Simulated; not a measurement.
## Run report: C, single-point calculation

- system: C (slab, 22 atoms in the cell)
- method: DFT r2SCAN, scalar-relativistic, plane waves, PAW, no spin polarisation

The structure derives from an entry of the Crystallography Open Database. It belongs to a series of runs on one base structure; here: smearing: ['gaussian', 0.01]. Figures and captions count atoms from 1; the log counts them from 0 in places.

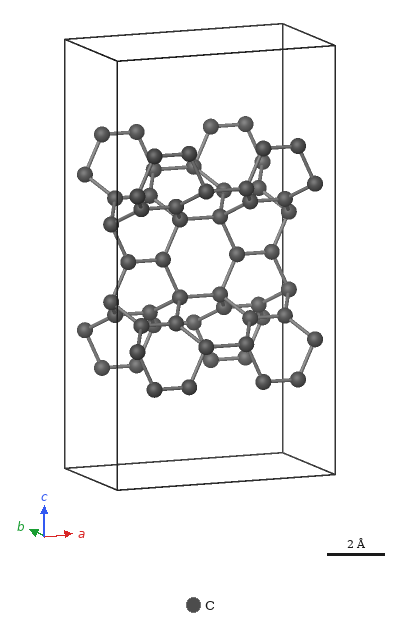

Figure 1. The structure (ball-and-stick view of the 2 × 1 repeat of the cell, with the vacuum cut short, seen slightly off an axis). An atom can appear more than once, as a periodic image. Near neighbours in the periodic cell (some may lie outside the picture): C has 2 C at 1.32 to 1.54 Å; C has 4 C at 1.53 to 1.54 Å; C has 3 C at 1.32 to 1.54 Å.

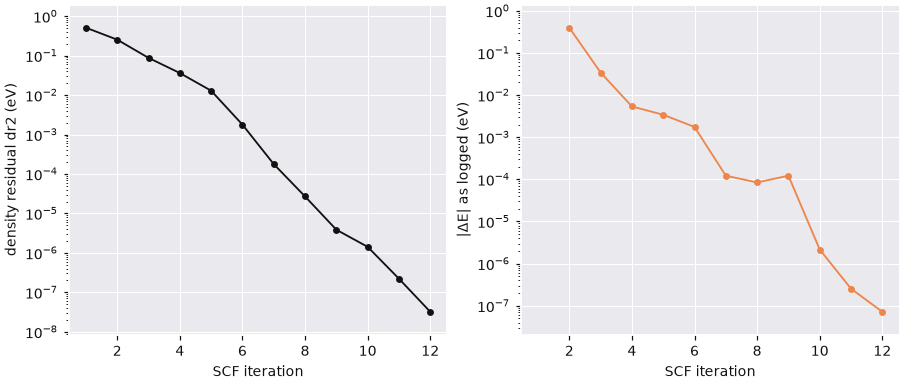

Figure 2. Convergence of the self-consistent field: density residual dr2 and size of the energy change against the SCF iteration. The residual falls at every step.

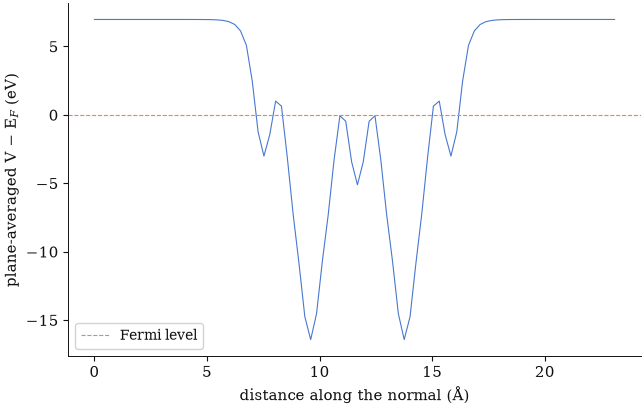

Figure 3. Plane average of the electrostatic potential energy of an electron across the cell, from the Fermi level. The vacuum level lies 6.97 eV above the Fermi level.

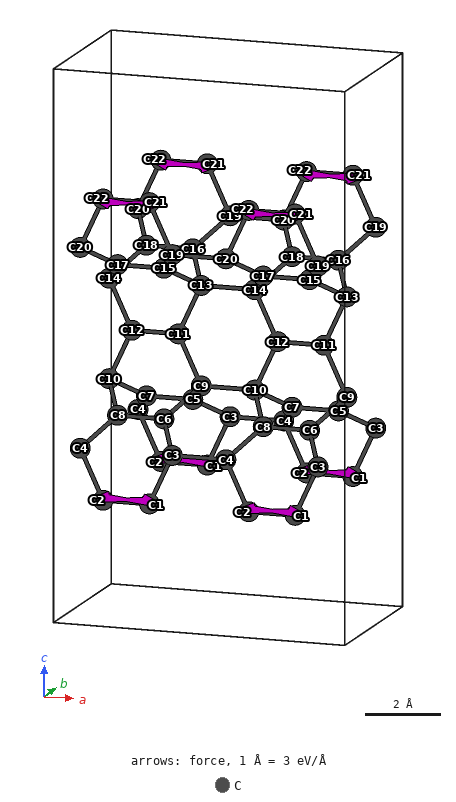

Figure 4. Forces on the atoms as pink arrows (ball-and-stick view of the 2 × 1 repeat of the cell, with the vacuum cut short, seen slightly off an axis; atoms are numbered from 1 in the order of the input); the smallest are left out. The largest act on C1, C2, C21, C22 (4.36 eV/Å). The geometry is not a stationary point of this energy.

The input and output of the run follow.

Input:
```yaml
crystal:
  lattice:
    - [4.1546454159, 0.0, 0.0]
    - [0.0, 4.8242129414, 0.0]
    - [0.0, 0.0, 23.355781921]
  atoms:
    - { symbol: C, position: [0.6592708388, 0.0, 0.3211196279] }
    - { symbol: C, position: [0.3407291612, 0.0, 0.3211196279] }
    - { symbol: C, position: [0.8160606595, 0.0, 0.3807464186] }
    - { symbol: C, position: [0.1839393405, 0.0, 0.3807464186] }
    - { symbol: C, position: [0.6592708388, 0.75, 0.410559814] }
    - { symbol: C, position: [0.6592708388, 0.25, 0.410559814] }
    - { symbol: C, position: [0.3407291612, 0.75, 0.410559814] }
    - { symbol: C, position: [0.3407291612, 0.25, 0.410559814] }
    - { symbol: C, position: [0.8160606595, 0.5, 0.4403732093] }
    - { symbol: C, position: [0.1839393405, 0.5, 0.4403732093] }
    - { symbol: C, position: [0.6592708388, 0.5, 0.5] }
    - { symbol: C, position: [0.3407291612, 0.5, 0.5] }
    - { symbol: C, position: [0.8160606595, 0.5, 0.5596267907] }
    - { symbol: C, position: [0.1839393405, 0.5, 0.5596267907] }
    - { symbol: C, position: [0.6592708388, 0.25, 0.589440186] }
    - { symbol: C, position: [0.6592708388, 0.75, 0.589440186] }
    - { symbol: C, position: [0.3407291612, 0.25, 0.589440186] }
    - { symbol: C, position: [0.3407291612, 0.75, 0.589440186] }
    - { symbol: C, position: [0.8160606595, 0.0, 0.6192535814] }
    - { symbol: C, position: [0.1839393405, 0.0, 0.6192535814] }
    - { symbol: C, position: [0.6592708388, 0.0, 0.6788803721] }
    - { symbol: C, position: [0.3407291612, 0.0, 0.6788803721] }
basis:
  ecutwfc: 500
kpoints:
  mp_grid: { grid: [8, 7, 1] }
hamiltonian:
  xc: r2scan
scf:
  occupations: { method: gaussian, width: 0.01 }
  max_iter: 77
output:
  forces: true
  stress: true
  eigenvalues: true
efield:
  axis: 3
  dipole_correction: true
  ramp_width: 0.04
```

Command:
```bash
dft run input.yaml --threads 2 --pin off --max-ram 5120MiB --backend cpu --events-out ev --progress --plain --runs-dir out
```

Output:
```
Engine: dft, x86_64-unknown-linux-gnu
Pseudopotentials: kind: paw
Pseudopotential: C, paw, valence charge 4, recommended cutoff 500 eV (meta_gga), C.paw
Functional definition: r2SCAN
  parameter k0 = 0.174
  parameter k1 = 0.065
  parameter a1 = 4.9479
  exchange = r2scan_x(k0 = k0, k1 = k1, a1 = a1)
  correlation = r2scan_c
Crystal: 22 atoms, lattice volume = 468.117 Å³
Basis set: ecut = 500 eV, 11943 PW (Γ), exchange–correlation on 128×144×720 points (64 copies of the dense FFT grid, shifted against one another)
Bands: 66, of which v1, the nominal top of the filled ones, is band 44 counted from 1 (43 counted from 0)
Symmetry: 4 space group operations
k-points: 20 of 56
Non-local potential: C, projectors of the file, l = 0: 2, l = 1: 2, l = 2: 1
PAW form: soft (Blöchl's): semilocal exchange-correlation on the pseudo side does not see the compensation charge
PAW frozen core: C, regenerated for the run's functional (the file was generated under x = pbe(κ = 0.804, μ = 0.2195149727645171), c = pbe(β = 0.06672455060314922))
PAW one-centre angular grid: C, 302 points (default); XC on 239 of its mesh's 2573 points in the sphere
Initial density: superposition of atomic densities (neutral atoms: chi_scale 0, normalization atom), corrected by the library's trained network
Initial wavefunctions: pseudopotential atomic-orbital guess
Functional: x = r2scan, c = r2scan; τ floored in thin density (d = 2e-4 eV/Å³)
SCF iter   1: F=—  HF=-5513.985951 eV  |F-HF|=—  |Δ(HF+E_count)|=         —  Δρ=8.56e-3  dr2=5.11e-1  dr2_τ=3.94e0  ethr=1.77e-3  p=0.000 e·Å  D=8.22e-14 V/Å  ΔV_dip=-0.00 eV  dr2_dipole=1.26e-5  V_vac-E_F(+/−)=6.80/6.80 eV  ⟨swp⟩=10.4  Hψ=8534  notcnv=0  defer=174
efield: sawtooth ramp at fractional position 0.9800 (placed from the atoms, in the widest stretch of the axis that holds none; the zero of the levels goes with the place), width 0.0400; the density the first Hamiltonian is built on has a dipole p = 0.000 e·Å; the dipole correction subtracts the counter field D = 8.22e-14 V/Å, which shifts the + side's vacuum level by -0.00 eV against the − side's; the planar-averaged density in the ramp window peaks in size at 6.3e-5 e/Å³
preconditioner: auto → LDOS  [insulator: Δε(μ)=0.034 eV  Ē_g=14.702 eV  σ=0.010 eV  W_gap=0.55  n_scr=70 (ndim 8)  ℏωp=16.1 eV  f_vac=0.559  D(μ)=10.11/eV (n_scr^D=54)  ε∞_Penn≈2.2  β→1.0]
SCF iter   2: F=—  HF=-5514.382901 eV  |F-HF|=—  |Δ(HF+E_count)|=   3.97e-1  Δρ=5.51e-3  dr2=2.54e-1  dr2_τ=1.63e-2  ethr=5.81e-4  p=-0.000 e·Å  D=-3.52e-5 V/Å  ΔV_dip=0.00 eV  dr2_dipole=3.50e-7  V_vac-E_F(+/−)=6.79/6.79 eV  ⟨swp⟩=2.8  Hψ=2505  notcnv=0  defer=317
SCF iter   3: F=—  HF=-5514.348577 eV  |F-HF|=—  |Δ(HF+E_count)|=   3.43e-2  Δρ=2.32e-3  dr2=8.78e-2  dr2_τ=1.49e-3  ethr=2.89e-4  p=-0.000 e·Å  D=-2.26e-5 V/Å  ΔV_dip=0.00 eV  dr2_dipole=6.59e-7  V_vac-E_F(+/−)=6.84/6.84 eV  ⟨swp⟩=2.0  Hψ=1874  notcnv=0  defer=317
SCF iter   4: F=—  HF=-5514.343203 eV  |F-HF|=—  |Δ(HF+E_count)|=   5.37e-3  Δρ=1.32e-3  dr2=3.62e-2  dr2_τ=1.73e-4  ethr=9.98e-5  p=-0.000 e·Å  D=-1.31e-5 V/Å  ΔV_dip=0.00 eV  dr2_dipole=1.46e-7  V_vac-E_F(+/−)=6.89/6.89 eV  ⟨swp⟩=2.5  Hψ=1672  notcnv=0  defer=312
SCF iter   5: F=—  HF=-5514.339796 eV  |F-HF|=—  |Δ(HF+E_count)|=   3.41e-3  Δρ=8.12e-4  dr2=1.29e-2  dr2_τ=6.92e-5  ethr=4.12e-5  p=-0.000 e·Å  D=-5.19e-6 V/Å  ΔV_dip=0.00 eV  dr2_dipole=1.93e-7  V_vac-E_F(+/−)=6.94/6.94 eV  ⟨swp⟩=2.7  Hψ=1697  notcnv=0  defer=311
SCF iter   6: F=—  HF=-5514.338045 eV  |F-HF|=—  |Δ(HF+E_count)|=   1.75e-3  Δρ=4.92e-4  dr2=1.78e-3  dr2_τ=2.62e-5  ethr=1.47e-5  p=0.000 e·Å  D=2.67e-7 V/Å  ΔV_dip=-0.00 eV  dr2_dipole=1.26e-9  V_vac-E_F(+/−)=6.97/6.97 eV  ⟨swp⟩=2.2  Hψ=1486  notcnv=0  defer=311
SCF iter   7: F=—  HF=-5514.338167 eV  |F-HF|=—  |Δ(HF+E_count)|=   1.22e-4  Δρ=1.97e-4  dr2=1.78e-4  dr2_τ=5.25e-6  ethr=2.03e-6  p=0.000 e·Å  D=8.22e-7 V/Å  ΔV_dip=-0.00 eV  dr2_dipole=4.86e-7  V_vac-E_F(+/−)=6.98/6.98 eV  ⟨swp⟩=2.3  Hψ=1680  notcnv=0  defer=310
SCF iter   8: F=—  HF=-5514.338251 eV  |F-HF|=—  |Δ(HF+E_count)|=   8.45e-5  Δρ=7.12e-5  dr2=2.69e-5  dr2_τ=8.44e-7  ethr=2.03e-7  p=0.000 e·Å  D=1.44e-8 V/Å  ΔV_dip=-0.00 eV  dr2_dipole=5.63e-7  V_vac-E_F(+/−)=6.98/6.98 eV  ⟨swp⟩=2.0  Hψ=1817  notcnv=0  defer=310
SCF iter   9: F=—  HF=-5514.338373 eV  |F-HF|=—  |Δ(HF+E_count)|=   1.22e-4  Δρ=2.21e-5  dr2=3.86e-6  dr2_τ=1.63e-7  ethr=3.06e-8  p=0.000 e·Å  D=8.47e-7 V/Å  ΔV_dip=-0.00 eV  dr2_dipole=7.83e-7  V_vac-E_F(+/−)=6.97/6.97 eV  ⟨swp⟩=2.1  Hψ=1801  notcnv=0  defer=310
SCF iter  10: F=—  HF=-5514.338375 eV  |F-HF|=—  |Δ(HF+E_count)|=   2.16e-6  Δρ=1.06e-5  dr2=1.42e-6  dr2_τ=5.83e-8  ethr=4.39e-9  p=-0.000 e·Å  D=-1.43e-8 V/Å  ΔV_dip=0.00 eV  dr2_dipole=4.21e-7  V_vac-E_F(+/−)=6.97/6.97 eV  ⟨swp⟩=2.0  Hψ=1747  notcnv=0  defer=310
SCF iter  11: F=—  HF=-5514.338376 eV  |F-HF|=—  |Δ(HF+E_count)|=   2.54e-7  Δρ=5.25e-6  dr2=2.21e-7  dr2_τ=9.04e-9  ethr=1.61e-9  p=0.000 e·Å  D=2.72e-7 V/Å  ΔV_dip=-0.00 eV  dr2_dipole=2.15e-8  V_vac-E_F(+/−)=6.97/6.97 eV  ⟨swp⟩=2.2  Hψ=1647  notcnv=0  defer=310
SCF iter  12: F=-5514.338376 eV  HF=-5514.338376 eV  |F-HF|=1.87e-8  |Δ(HF+E_count)|=   7.18e-8  Δρ=2.12e-6  dr2=3.20e-8  dr2_τ=4.11e-10  ethr=1.14e-10  p=0.000 e·Å  D=1.75e-7 V/Å  ΔV_dip=-0.00 eV  dr2_dipole=1.26e-9  V_vac-E_F(+/−)=6.97/6.97 eV  ⟨swp⟩=26.1  Hψ=9633  notcnv=0
SCF 1 converged in 12 iterations: F = -5514.338376 eV  dr2 = 3.20e-8
  greatest PAW one-centre occupation: 0.689 electrons in one spin orbital (limit 2), on the C atom at site 11 (counted from 0), in its partial waves of l = 0
SCF converged after 12 iterations
Free energy (F): -5514.338376 eV
Harris-Foulkes:  -5514.338376 eV  (|F-HF|=1.87e-8)
Internal energy: -5514.337841 eV  (E = F + TS)
E sigma→0 (E₀):  -5514.338109 eV
Entropy (-TS):   -0.000535 eV (-0.024 meV/atom)
Fermi energy:    -1.320872 eV
Dipole field:    D = -0.000031 V/Å  (p = -0.000080 e·Å, saw-weighted, corrected)
Work function:   Φ+ = 6.9715 eV   Φ− = 6.9708 eV
Levels:          The Fermi level and band energies are counted from a zero that moves with the ramp; work functions are not
--- Per-component energies (eV) ---
  E_band       = -896.786950
  E_kinetic    = 1972.149214
  E_local      = -55291.864130  (includes V_loc(G=0)·N_el)
  E_nonlocal   = 585.985265
  E_hartree    = 26661.632339
  E_xc         = -1027.858531
  E_vxc        = -1423.304301  (∫ρ·V_xc dr)
  E_paw        = -2214.511278  (= ΣΔE_a)
  E_vpaw       = -142.528722  (= ΣTr[D̂ρ^β])
  E_aug_tail   = 0.000092  (compensation charges beyond the density's cutoff)
  E_vtau       = 79.518032  (kinetic-family band-sum trace: ∫τ·v_τ [+ j·A + Jᵃ·Aᵃ] dr)
  E_efield     = 0.000000  (sawtooth field / dipole correction)
  E_vefield    = 0.000000  (∫n·V_field dr)
  E_ewald      = 23800.674210
  E_core_change = -0.545022  (= ΣΔE_core)
  E_smearing   = -0.000535  (= −TS)
  E_closure    = 0.000000  (closes the sum)
  Σ components = -5514.338376   (vs F -5514.338376, Δ=0.00e0)
--- Forces (eV/Å), atoms counted from 1 ---
  atom   1  C     -4.33958746     0.00000000     0.44276570
  atom   2  C      4.33958746     0.00000000     0.44276570
  atom   3  C      0.47048242     0.00000000    -0.26611209
  atom   4  C     -0.47048242     0.00000000    -0.26611209
  atom   5  C      0.74722527    -0.10605925     0.02526281
  atom   6  C      0.74722527     0.10605925     0.02526281
  atom   7  C     -0.74722527    -0.10605925     0.02526281
  atom   8  C     -0.74722527     0.10605925     0.02526281
  atom   9  C     -0.00474558     0.00000000    -0.02923437
  atom  10  C      0.00474558     0.00000000    -0.02923437
  atom  11  C      0.75177225     0.00000000    -0.00002134
  atom  12  C     -0.75177225     0.00000000    -0.00002134
  atom  13  C     -0.00476485     0.00000000     0.02925278
  atom  14  C      0.00476485     0.00000000     0.02925278
  atom  15  C      0.74714475     0.10604637    -0.02525883
  atom  16  C      0.74714475    -0.10604637    -0.02525883
  atom  17  C     -0.74714475     0.10604637    -0.02525883
  atom  18  C     -0.74714475    -0.10604637    -0.02525883
  atom  19  C      0.47046284     0.00000000     0.26610268
  atom  20  C     -0.47046284     0.00000000     0.26610268
  atom  21  C     -4.33963960     0.00000000    -0.44275387
  atom  22  C      4.33963960     0.00000000    -0.44275387
  max |Σ_I F_I| component: 1.49e-5 eV/Å
--- Stress (GPa, compression-positive) ---
       -2.472758       0.000000       0.000000
        0.000000      -1.270224       0.000000
        0.000000       0.000000      -1.606313
  P = ⅓ Tr σ = -1.7831 GPa (-17.831 kbar)
--- Band table (eV; the first three rows and the last of 20) ---
  k-point 0: bands = ["-22.6248", "-22.0640", "-20.1539", "-18.9689", "-17.0788", "-16.9787", "-16.3507", "-16.3354", "-15.8501", "-15.2278", "-15.0796", "-14.6317", "-14.4787", "-14.1793", "-13.3198", "-11.8058", "-10.9928", "-10.5793", "-10.5431", "-10.4240", "-10.1303", "-9.7738", "-9.3922", "-9.3753", "-9.3067", "-8.9297", "-8.4308", "-8.0675", "-8.0586", "-7.6731", "-5.7552", "-5.6437", "-5.1170", "-4.9576", "-4.6696", "-4.6364", "-4.1803", "-3.8978", "-2.9763", "-2.9670", "-2.5908", "-2.5584", "-1.6375", "-1.0996", "-0.0563", "0.0822", "1.6060", "2.3532", "2.4633", "3.2169", "3.7594", "3.9486", "3.9542", "4.1531", "4.4209", "4.7677", "4.9739", "5.3350", "5.4659", "5.6601", "5.9162", "6.0394", "6.5925", "6.6282", "6.8803", "7.3549"]
  k-point 1: bands = ["-22.5549", "-21.9741", "-20.3059", "-19.3170", "-17.1475", "-16.7145", "-16.2895", "-16.2595", "-15.7707", "-15.1793", "-15.0402", "-14.5550", "-14.3802", "-14.3078", "-13.5583", "-11.7615", "-11.2447", "-10.6102", "-10.5960", "-10.2405", "-10.2017", "-9.6621", "-9.5161", "-9.4718", "-9.0815", "-8.8534", "-8.1411", "-8.0566", "-7.7791", "-7.5179", "-5.8115", "-5.7563", "-5.1931", "-5.1149", "-4.8960", "-4.6091", "-4.0126", "-3.9703", "-3.1759", "-3.1752", "-2.5576", "-2.5242", "-1.7986", "-1.2886", "0.0008", "0.1359", "1.8817", "1.9201", "2.7450", "3.0474", "3.7556", "3.8062", "3.9887", "4.2315", "4.5261", "4.9355", "5.0980", "5.2001", "5.5877", "5.7258", "5.7805", "6.1597", "6.6755", "6.7381", "7.1578", "7.3720"]
  k-point 2: bands = ["-22.3623", "-21.7079", "-20.6724", "-19.9954", "-17.2302", "-16.3083", "-16.1714", "-16.1218", "-15.5360", "-15.0563", "-14.9443", "-14.6180", "-14.3567", "-14.2143", "-14.0829", "-11.7241", "-11.5802", "-10.6894", "-10.6268", "-10.4491", "-9.7474", "-9.6701", "-9.5186", "-9.4828", "-8.7506", "-8.6768", "-8.0959", "-7.6280", "-7.1897", "-7.0661", "-6.0524", "-5.8658", "-5.4885", "-5.4332", "-5.1849", "-4.5168", "-4.2759", "-4.2108", "-3.7053", "-3.2619", "-2.5523", "-2.4669", "-1.9458", "-1.6523", "0.1567", "0.2703", "1.5151", "2.4060", "2.6252", "2.6453", "3.2964", "3.9916", "4.4454", "4.4673", "4.8572", "5.1471", "5.3573", "5.3682", "5.3967", "5.9240", "6.1469", "6.3739", "6.5978", "6.7210", "7.1789", "7.2074"]
  k-point 19: bands = ["-21.0791", "-20.2203", "-19.9778", "-19.5894", "-19.5805", "-18.7880", "-18.5279", "-18.2816", "-16.7572", "-15.6322", "-15.5895", "-13.2711", "-13.0476", "-12.0524", "-11.9489", "-11.5364", "-11.0281", "-10.8581", "-10.5939", "-9.1354", "-8.5650", "-8.4489", "-8.1179", "-7.9803", "-7.6605", "-7.5784", "-7.5599", "-7.5239", "-7.2680", "-7.2358", "-7.1893", "-7.1635", "-6.7996", "-6.7878", "-6.7866", "-4.6818", "-4.1702", "-4.0129", "-3.3305", "-2.4652", "-2.0659", "-1.9852", "-1.6707", "-1.6611", "-1.5300", "-1.4117", "-0.3980", "0.2716", "0.6519", "1.6991", "3.3334", "3.9389", "4.0660", "5.0768", "5.7898", "5.8347", "6.4155", "6.8346", "6.9680", "7.5875", "7.6784", "7.7120", "7.7285", "7.8021", "7.9941", "8.2257"]
```

Results in brief:

```json
{"quantity": "outcome", "value": "converged"}
{"quantity": "electrons treated", "value": "88"}
{"quantity": "free energy", "value": "−5514.3384 eV"}
{"quantity": "work function, top face", "value": "6.97 eV"}
{"quantity": "work function, bottom face", "value": "6.97 eV"}
{"quantity": "Fermi energy", "value": "−1.321 eV"}
{"quantity": "gap on the k-point mesh", "value": "none (metallic)"}
{"quantity": "work function (upper face)", "value": "6.97 eV"}
{"quantity": "largest force (length of the vector)", "value": "4.362 eV/Å"}
{"quantity": "hardware", "value": "2 threads of Intel Xeon (Sapphire Rapids), 192 GiB of memory available, shared host"}
{"quantity": "wall time", "value": "62 s (CPU time 2 min)"}
{"quantity": "peak memory", "value": "1.6 GiB"}
```
